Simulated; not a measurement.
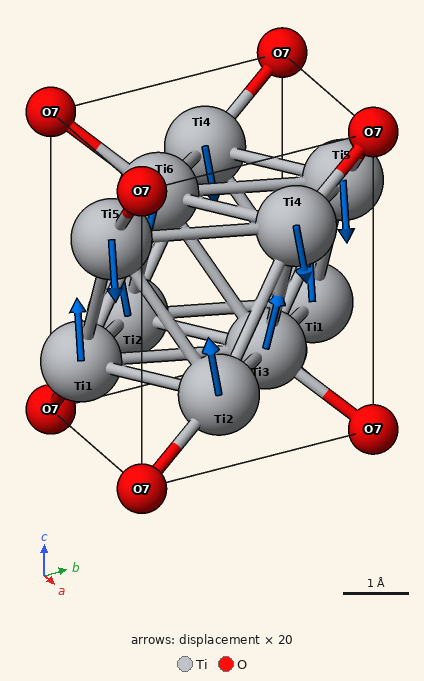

A relaxation of crystalline Ti6O (built on the database_162 type) (coarse preliminary run). The starting structure is drawn; blue arrows show the displacements (the part carried along by the change of the cell is left out), magnified 20 times.

The picture is a ball-and-stick view of the cell of the calculation, seen slightly off an axis.

Case: structure reported for this formula (P-31m, No. 162).

Computed with DFT r2SCAN, scalar-relativistic, plane waves, PAW. Settings: plane-wave cutoff 500 eV; k-point mesh 6 × 6 × 4; occupations gaussian; smearing width 0.1 eV; no spin polarisation; cell and atoms relaxed; force threshold 0.04 eV/Å; at most 70 steps.

**What did the optimiser do to the structure, and how much energy did it gain?**

The largest moves relative to the cell, 0.050 Å, are those of Ti1, Ti2, Ti3, Ti4, Ti5 and Ti6. Ti1 goes roughly along [−1 0 3]. O stays in place. The drawn cell changes as follows: a = b 5.130 → 5.100 Å (−0.6 %), c 4.740 → 4.725 Å (−0.3 %); the volume changes by −1.5 %. Some distances before and after: Ti1–Ti4 2.921 → 2.824 Å, Ti1–Ti5 2.925 → 3.006 Å, Ti1–Ti5 (another image) 2.925 → 2.849 Å, Ti1–Ti4 (another image) 2.921 → 2.982 Å. The space group stays P-31m (No. 162). Over 2 accepted moves (4 points after the start) the energy falls by 12.6 meV per atom. Largest force component: 0.49 eV/Å at the start, 0.017 eV/Å at the end. Pressure: −1.69 GPa at the start and 0.18 GPa at the end. The line search rejected the trial step at point 1 of the run, counted from 0. At 1 point the geometry stayed and the basis and grid were re-selected for the new cell (energy shift of 0.1 meV per atom at most each time). The run took 2.1 min on 1 thread of Intel(R) Xeon(R) Platinum 8488C (Sapphire Rapids), on a shared host, peak memory 0.73 GiB.
